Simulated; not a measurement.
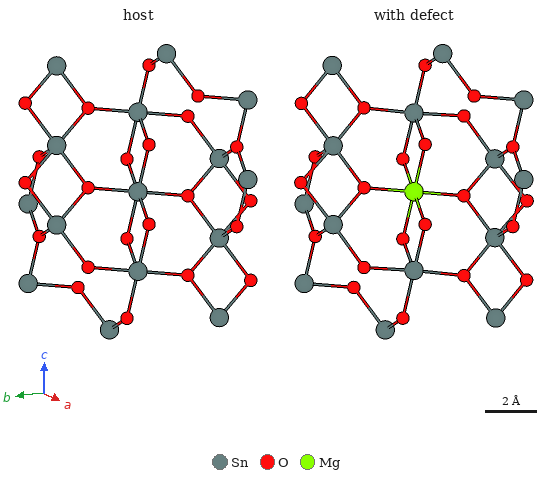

Left: perfect SnO$_{2}$. Right: the same region with one point defect, after relaxing the atoms in a supercell of 48 sites. Style: ball-and-stick. Shown: the atoms within 6.0 Å of one point, in a slice 4.2 Å thick across the line of sight, from a free direction.

Theory: DFT PBE, scalar-relativistic, plane waves, PAW. Settings: plane-wave cutoff 420 eV; k-point mesh 2 × 2 × 2; occupations gaussian; smearing width 0.01 eV; mesh shifted by (0.5, 0.5, 0.5); no spin polarisation. The cell is small and the k-mesh coarse, so the numbers are rough. The axes drawn are those of the host's conventional cell.

Question: Which defect is it?

Answer: A tin atom is replaced by magnesium.

The charge state of the cell is 0.

Question: How does the lattice respond?

Answer: In the host the Sn atom has 6 O at 2.09 Å; the Mg atom ends with 6 O at 2.09 to 2.10 Å. Of the host's atoms, a tin atom moves furthest from its site, by 0.03 Å. Relaxing the atoms from the host's sites lowers the energy by 0.11 eV. At a tolerance of 0.02 Å the relaxed supercell has space group Fmmm.

Wall times with 48 atoms in the input, where recorded: PBE single point, 14 s; PBE relaxation, 1.7 min. They ran on 4 threads of Arm Neoverse V1. This isn't a like-for-like benchmark. The machines were shared with other jobs. The program was a development build.
